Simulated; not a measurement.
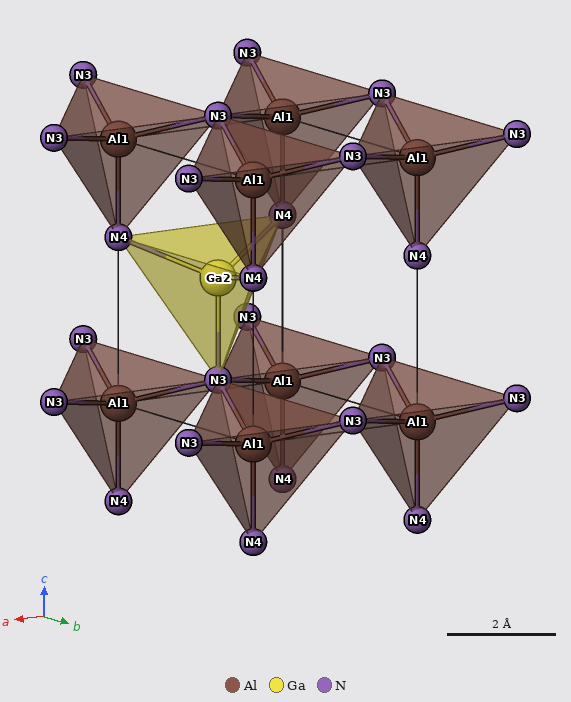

Figure 1. The structure as given in the input (polyhedral view of the cell of the calculation, seen at an oblique angle; polyhedra are completed across the faces of the cell; atoms are numbered from 1 in the order of the input).

## Mending a single-point calculation on AlGaN₂

System: AlGaN₂ (P3m1, 4 atoms in the cell).
Method of the first run: DFT, pbe96, plane waves, PAW, PAW set soft_1.

The structure derives from a Materials Project entry. Text and figures count atoms from 1; the logs count them from 0 in places.

### The input, the first run
```yaml
crystal:
  lattice:
    - [3.2512958835, 0.0, 0.0]
    - [-1.6256479417, 2.8157048304, 0.0]
    - [0.0, 0.0, 5.2713103795]
  atoms:
    - { symbol: Al, position: [0.0, 0.0, 0.9992634812] }
    - { symbol: Ga, position: [0.6666666667, 0.3333333333, 0.4972485669] }
    - { symbol: "N", position: [0.6666666667, 0.3333333333, 0.1116591392] }
    - { symbol: "N", position: [0.0, 0.0, 0.6282288226] }
basis:
  ecutwfc: 520.0
kpoints:
  mp_grid: { grid: [9, 9, 6] }
hamiltonian:
  xc: pbe96
  pseudopotentials: { kind: paw, paw: { folder: soft_1 } }
scf:
  occupations: { method: gaussian, width: 0.05 }
  max_iter: 60
output:
  forces: true
  eigenvalues: true
  stress: true
```

Command:
```bash
dft run input.yaml --threads 1 --pin off --max-ram 2048MiB --backend cpu --events-out ev --progress --plain --runs-dir out
```

Hardware: 1 thread of Intel Xeon @ 2.50GHz (Skylake/Cascade Lake), 64 GiB of memory available, shared host.

### Output (the first run)
```
Error: YAML parse error: error: line 16 column 7: hamiltonian.xc: unknown variant `pbe96`, expected one of `lda`, `lda-pw`, `pw92`, `pbe`, `pbesol`, `rpbe`, `revpbe`, `blyp`, `pbe0`, `revpbe0`, `b3lyp`, `b3lyp5`, `hse06`, `wpbeh`, `hiss`, `lc_wpbe`, `cam_b3lyp`, `hf`, `r2scan`, `r2scanh`, `r2scan0`, `r2scan50`
  --> <input>:16:7
   |
14 |   mp_grid: { grid: [9, 9, 6] }
15 | hamiltonian:
16 |   xc: pbe96
   |       ^ hamiltonian.xc: unknown variant `pbe96`, expected one of `lda`, `lda-pw`, `pw92`, `pbe`, `pbesol`, `rpbe`, `revpbe`, `blyp`, `pbe0`, `revpbe0`, `b3lyp`, `b3lyp5`, `hse06`, `wpbeh`, `hiss`, `lc_wpbe`, `cam_b3lyp`, `hf`, `r2scan`, `r2scanh`, `r2scan0`, `r2scan50`
17 |   pseudopotentials: { kind: paw, paw: { folder: soft_1 } }
18 | scf:
   |
```

Diagnose this run and give a change of the input that cures it.

This input holds a deliberate fault: an unknown functional (`hamiltonian.xc`). The program refused the input: “YAML parse error: error: line 16 column 7: hamiltonian.xc: unknown variant `pbe96`, expected one of `lda`, `lda-pw`, `pw92`, `pbe`, `pbesol`, `rpbe`, `revpbe`, `blyp`, `pbe0`, `revpbe0`, `b3lyp`, `b3lyp5`, `hse06`, `wpbeh`, `hiss`, `lc_wpbe`, `cam_b3lyp`, `hf`, `r2scan`, `r2scanh`, `r2scan0`, `r2scan50` --> …”

A run of the same system that converges differs from this input as follows (lines with − go, lines with + come):
```diff
-  xc: pbe96
+  xc: pbe
-  max_iter: 60
```

### Output, shortened to warnings, some set-up lines, iterations and results (the second run)
```
Basis set: ecut = 520 eV, 1303 PW (Γ), exchange–correlation on 50×50×80 points (8 copies of the dense FFT grid, shifted against one another)
Symmetry: 6 space group operations
k-points: 62 of 486 (time reversal used)
Initial density: superposition of atomic densities (chi_scale 0.1, normalization cell, long waves kept (reshape's long-wave potential 0.15 eV rms))
[...]
SCF iter   1: F=—  HF=-5093.762366 eV  |F-HF|=—  |Δ(HF+E_count)|=         —  Δρ=1.13e-1  dr2=6.17e0  ethr=3.10e-3  ⟨swp⟩=5.3  Hψ=5052  notcnv=0
SCF iter   2: F=—  HF=-5092.120885 eV  |F-HF|=—  |Δ(HF+E_count)|=    1.64e0  Δρ=3.54e-2  dr2=4.03e-1  ethr=3.10e-3  ⟨swp⟩=2.9  Hψ=2716  notcnv=0
SCF iter   3: F=—  HF=-5092.028357 eV  |F-HF|=—  |Δ(HF+E_count)|=   9.25e-2  Δρ=1.35e-2  dr2=4.72e-2  ethr=1.55e-3  ⟨swp⟩=3.0  Hψ=2108  notcnv=0
SCF iter   4: F=—  HF=-5092.020865 eV  |F-HF|=—  |Δ(HF+E_count)|=   7.49e-3  Δρ=2.68e-3  dr2=5.25e-3  ethr=1.81e-4  ⟨swp⟩=2.1  Hψ=2081  notcnv=0
SCF iter   5: F=—  HF=-5092.018473 eV  |F-HF|=—  |Δ(HF+E_count)|=   2.39e-3  Δρ=4.21e-4  dr2=4.32e-5  ethr=2.02e-5  ⟨swp⟩=2.0  Hψ=2079  notcnv=0
SCF iter   6: F=—  HF=-5092.018545 eV  |F-HF|=—  |Δ(HF+E_count)|=   7.18e-5  Δρ=9.22e-5  dr2=3.09e-6  ethr=1.66e-7  ⟨swp⟩=2.0  Hψ=1493  notcnv=0
SCF iter   7: F=—  HF=-5092.018546 eV  |F-HF|=—  |Δ(HF+E_count)|=   1.11e-6  Δρ=2.95e-5  dr2=4.82e-7  ethr=1.19e-8  ⟨swp⟩=2.0  Hψ=1794  notcnv=0
SCF iter   8: F=-5092.018546 eV  HF=-5092.018546 eV  |F-HF|=3.07e-9  |Δ(HF+E_count)|=   1.85e-7  Δρ=5.51e-6  dr2=1.33e-8  ethr=3.85e-10  ⟨swp⟩=5.1  Hψ=5137  notcnv=0
SCF 1 converged in 8 iterations: F = -5092.018546 eV  dr2 = 1.33e-8
SCF converged after 8 iterations
Free energy (F): -5092.018546 eV
Harris-Foulkes:  -5092.018546 eV  (|F-HF|=3.07e-9)
Internal energy: -5092.018546 eV  (E = F + TS)
E sigma→0 (E₀):  -5092.018546 eV
Fermi energy:    8.360401 eV
--- Per-component energies (eV) ---
  E_band       = -26.392913
  E_kinetic    = 389.450166
  E_local      = -2084.472408  (includes V_loc(G=0)·N_el)
  E_nonlocal   = -10.684129
  E_hartree    = 1186.856992
  E_xc         = -218.791504
  E_vxc        = -234.542063  (∫ρ·V_xc dr)
  E_paw        = -2721.831202  (= ΣΔE_a)
  E_vpaw       = -459.856148  (= ΣTr[D̂ρ^β])
  E_aug_tail   = -0.000033  (compensation charges beyond the density's cutoff)
  E_ewald      = -1632.546429
  E_smearing   = -0.000000  (= −TS)
  E_closure    = 0.000000  (closes the sum)
  Σ components = -5092.018546   (vs F -5092.018546, Δ=0.00e0)
--- Forces (eV/Å), atoms counted from 1 ---
  atom   1  Al    -0.00000000     0.00000000    -0.04774735
  atom   2  Ga     0.00000000     0.00000000     0.05520747
  atom   3  N      0.00000000    -0.00000000    -0.00699369
  atom   4  N     -0.00000000     0.00000000    -0.00043726
  max |Σ_I F_I| component: 2.92e-5 eV/Å
--- Stress (GPa, compression-positive) ---
      -11.765463      -0.000000       0.000000
       -0.000000     -11.765463       0.000000
        0.000000       0.000000     -11.397533
  P = ⅓ Tr σ = -11.6428 GPa (-116.428 kbar)
```

### The two runs side by side

```tsv
quantity	the first run	the second run
outcome	refused	converged
free energy per atom (eV)	–	−1273.0046
gap on the mesh (eV)	–	2.16
pressure (GPa)	–	−11.64
volume per atom (Å³)	–	12.06
largest force (eV/Å)	–	0.055
SCF iterations	–	8
irreducible k-points	–	62
plane waves at Γ	–	1303
```

Notes on the second run: The cell is under a tension of 11.6 GPa at this level, so it is not at its volume of zero pressure.
